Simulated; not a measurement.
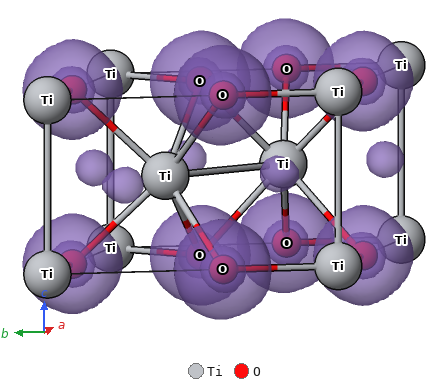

The picture shows: TiO. Isosurface of the ELF at 0.7 (purple), seen at an oblique angle. Only the valence region is drawn (cores and ρ < 0.01 e/Å³ removed). Sticks mark near contacts.

Space group P-62m; a cell that goes back to a database of computed crystals (as listed there, or changed since), not necessarily the ambient phase; computed without spin polarisation.

These are results of DFT PBEsol, scalar-relativistic, plane waves, PAW, not measurements.

Input file:

```
crystal:
  lattice:
    - [4.989087772, 0.0, 0.0]
    - [-2.494543886, 4.3206767523, 0.0]
    - [0.0, 0.0, 2.87331344]
  atoms:
    - { symbol: Ti, position: [0.66666667, 0.33333333, 0.5] }
    - { symbol: Ti, position: [0.33333333, 0.66666667, 0.5] }
    - { symbol: Ti, position: [0.0, 0.0, 0.0] }
    - { symbol: O, position: [0.60555924, 0.60555924, 0.0] }
    - { symbol: O, position: [0.39444076, 0.0, 0.0] }
    - { symbol: O, position: [0.0, 0.39444076, 0.0] }
basis:
  ecutwfc: 420
kpoints:
  mp_grid: { grid: [12, 12, 12] }
hamiltonian:
  xc: pbesol
scf:
  occupations: { method: gaussian, width: 0.1 }
output:
  forces: true
  stress: true
  eigenvalues: true
  write_density: true
  write_potential: true
  elf: true
  volumetric_format: npy
relax:
  adjacent_minimum: "off"
  f_tol: 0.005
  max_steps: 80
  cell: { stress_tol: 0.05 }
```

Run with:

```sh
dft run input.yaml --threads 1 --pin off --max-ram 2560MiB --backend cpu --events-out ev --progress --plain --runs-dir out
```

Below, planes, directions and counts refer to the conventional cell (a = 4.96 Å, b = 4.96 Å, c = 2.84 Å, α = 90.00°, β = 90.00°, γ = 120.00°).

The fields are those of the run's last geometry, not of the input's.

### What do the ELF domains correspond to?

The ELF exceeds this value in three regions wrapped around O (the valence shell of each) and three pockets between the atoms, centred on no nucleus (multi-centre or interstitial), counted in one cell of 6 atoms. Any copies at cell faces, edges or corners count once.

Values along some short contacts:
Ti–O (1.96 Å): the ELF peaks at about 0.85 in the valence shell of O, 0.6 Å from its nucleus, and is about 0.20 at the midpoint; no shared electron pair shows on this line. Ti–Ti (2.84 Å): the ELF is about 0.10 at the midpoint (no shared electron pair shows on this line).

### Does the calculation make it a metal, or give it a gap?

It has no gap at the Fermi level in this calculation; for some compounds with open d or f shells that is a failure of the functional, or of the magnetic order tried, and not a property.

Run time: a run of the PBEsol cell relaxation behind this (6 atoms in its input) took 3.7 min on one thread of Arm Neoverse V1, with a peak memory of 0.48 GiB. The host was shared with other jobs. The program was a development build.
